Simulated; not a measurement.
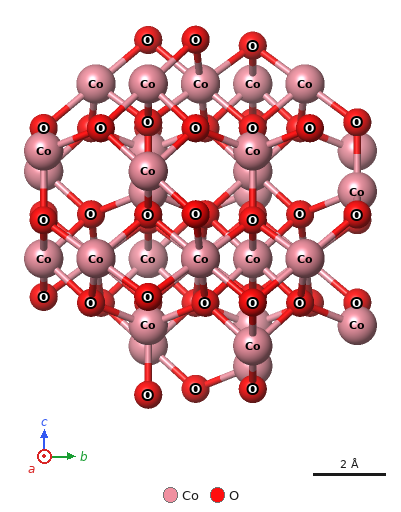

A crystal of Co3O4 (set up in C2/m), before the relaxation. A ball-and-stick model of the atoms within 5.8 Å of the atom that moves most (axes of the conventional cell (2 times the calculation's cell)), seen along the a axis. Lengths and directions refer to the drawn axes.

Case: the database's cell, atoms relaxed.

These are results of DFT PBEsol, scalar-relativistic, plane waves, PAW, not measurements.

Input
```yaml
crystal:
  lattice:
    - [5.1047556076, -2.9139366264, 0.0]
    - [5.1047556076, 2.9139366264, 0.0]
    - [-3.406511797, 0.0, 4.8655693483]
  atoms:
    - { symbol: Co, position: [0.0, 0.0, 0.5], spin: 0.13 }
    - { symbol: Co, position: [0.5, 0.0, 0.5], spin: 0.13 }
    - { symbol: Co, position: [0.0, 0.5, 0.5], spin: 0.13 }
    - { symbol: Co, position: [0.3708315, 0.3708315, 0.1164995], spin: 2.31 }
    - { symbol: Co, position: [0.6291685, 0.6291685, 0.8835005], spin: 2.31 }
    - { symbol: Co, position: [0.0, 0.0, 0.0], spin: 0.13 }
    - { symbol: O, position: [0.2352605, 0.2352605, 0.7197575] }
    - { symbol: O, position: [0.7678745, 0.2214165, 0.7535605] }
    - { symbol: O, position: [0.7785835, 0.2321255, 0.2464395] }
    - { symbol: O, position: [0.2321255, 0.7785835, 0.2464395] }
    - { symbol: O, position: [0.233439, 0.233439, 0.2479275] }
    - { symbol: O, position: [0.2214165, 0.7678745, 0.7535605] }
    - { symbol: O, position: [0.7647395, 0.7647395, 0.2802425] }
    - { symbol: O, position: [0.766561, 0.766561, 0.7520725] }
basis:
  ecutwfc: 420
kpoints:
  mp_grid: { grid: [8, 8, 8] }
hamiltonian:
  xc: pbesol
scf:
  occupations: { method: gaussian, width: 0.01 }
output:
  forces: true
  stress: true
  eigenvalues: true
  populations: true
magnetization:
  spin_polarized: true
relax:
  adjacent_minimum: "off"
  f_tol: 0.01
  max_steps: 40
```

Run as
```bash
dft run input.yaml --threads 4 --pin off --max-ram 10240MiB --backend cpu --events-out ev --progress --plain --runs-dir out
```

### Where does the relaxation end?

The energy falls by 32.8 meV per atom in 3 accepted moves (4 points after the start). The largest force component goes from 1.4 to 0.0025 eV/Å. 1 step only repeated the SCF at the same geometry. The largest moves, 0.10 Å, are those of O8, O9, O10 and O12. O12 goes roughly along [−1 1 −2]. Largest moves by element: O 0.10 Å, Co 0.03 Å. The cell stays as it was. Near-neighbour distances that change, for instance: Co4–O7 1.931 → 2.037 Å, Co2–O10 2.052 → 1.975 Å, Co4–O11 1.958 → 2.020 Å, Co2–O13 2.019 → 1.961 Å. Among the angles between lasting bonds that change: O8–Co6–O11 93.6° → 97.8°, O8–Co6–O14 86.4° → 82.2°, O7–Co1–O8 92.9° → 97.1°. The space group stays C2/m (No. 12). The run may lie on a higher electronic state than the lowest, so the end point isn't shown to be the ground-state structure. The run took 9 min on 4 threads of Oxide Virtual Turin-like Processor (Zen 5) (shared host), peak memory 2.8 GiB.

History of the run:

| step | E − E(0), meV/atom | largest force component, eV/Å | note |
| --- | --- | --- | --- |
| 0 | 0.00 | 1.3675 |  |
| 1 | -17.35 | 0.9449 |  |
| 2 | -32.54 | 0.1174 |  |
| 3 | -32.79 | 0.0025 |  |
| 4 | -32.79 | 0.0025 | same geometry, SCF repeated |

After the run, drawn alike:

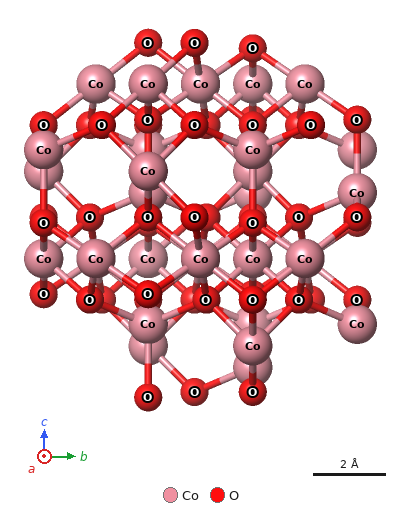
